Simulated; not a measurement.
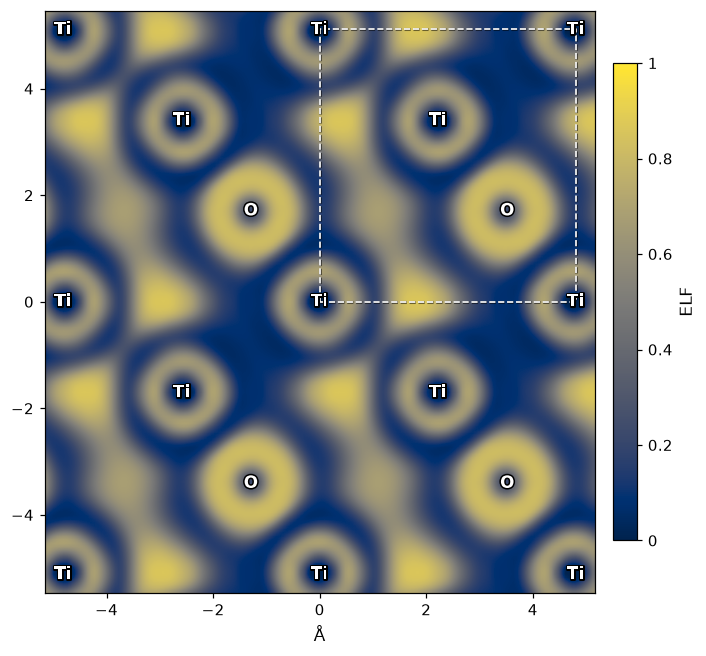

Figure. Ti2O. ELF on the (110) plane of the conventional cell.

Space group P-3m1; computed without spin polarisation.

Level of theory: DFT, r2SCAN, PAW with the program's default frozen-core files, scalar-relativistic; relaxation of cell and atoms.

```
CELL_PARAMETERS angstrom
2.95252 0.00000 0.00000
-1.47626 2.55696 0.00000
0.00000 0.00000 4.81099
ATOMIC_POSITIONS crystal
Ti 0.66667 0.33333 0.26887
Ti 0.33333 0.66667 0.73113
O 0.00000 0.00000 0.00000
```

> What does the map show?

Atoms in the plane: Ti and O.
Ti–O (2.14 Å): the ELF peaks at about 0.80 in the valence shell of O, 0.6 Å from its nucleus, and is about 0.10 at the midpoint: no localised pair shows between them.
Ti–Ti (2.80 Å): the ELF is about 0.25 at the midpoint: no shared electron pair shows on this line.
The ELF has a maximum of about 0.85 in the space between the atoms, 1.7 Å from four Ti atoms, on no atom or two-centre bond.
The features right at Ti lie inside the PAW spheres, where the map follows smoothed inner orbitals and isn't to be read closely.

A run of the r2SCAN relaxation behind this (3 atoms in its input) took 49 s (wall time) on one thread of Arm Neoverse V2, with a peak memory of 0.49 GiB. Launch command: `dft run input.yaml --threads 1 --pin off --max-ram 3072MiB --backend cpu --events-out ev --progress --plain --runs-dir out`. The host was shared, and the program was a development build.
